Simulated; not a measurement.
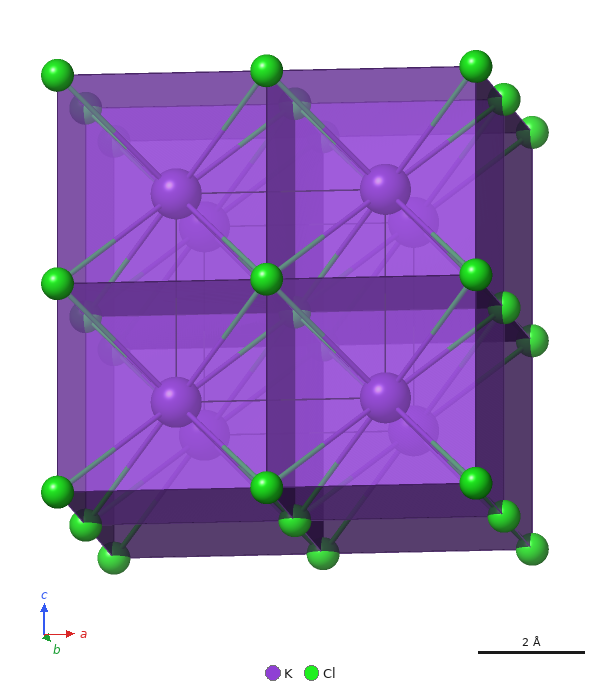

This is a symmetric starting cell of KCl (made from another compound by putting Cl in place of I). Style: polyhedral. Shown: the cell of the calculation, from a free direction.

Method: DFT PBE, scalar-relativistic, plane waves, PAW. Settings: plane-wave cutoff 420 eV; k-point mesh 6 × 6 × 6; occupations gaussian; smearing width 0.02 eV; no spin polarisation.

Change: All lengths are scaled by +4.3 % (volume +13.4 %), the atoms keeping their fractional coordinates. No relaxation follows. The starting cell wasn't computed here and needn't be at equilibrium, so the pressure needn't be due to the change alone.

Q: What does the calculation give for the changed structure?

A: The pressure is −2.6 GPa (not all of it need come from the change, since the unchanged cell can be under pressure at this level too). All forces vanish by symmetry. Near-neighbour distances before and after: Cl–K 3.475 → 3.624 Å. The space group stays Pm-3m (No. 221).

The changed structure in the same view:

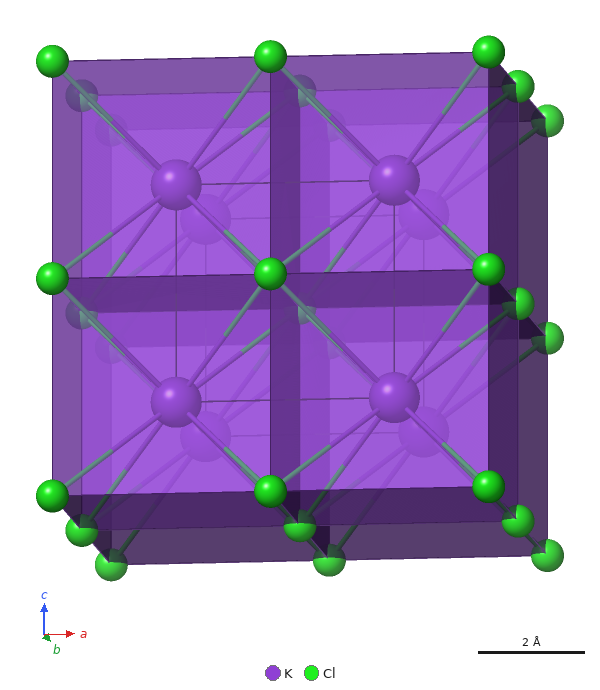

Run time: the PBE single point behind this (2 atoms in its input) took 3 s on one thread (processor not recorded). Command: `dft run input.yaml --threads 1 --pin off --max-ram 1331MiB --backend cpu --events-out ev --progress --plain --runs-dir out`. The program was a development build.
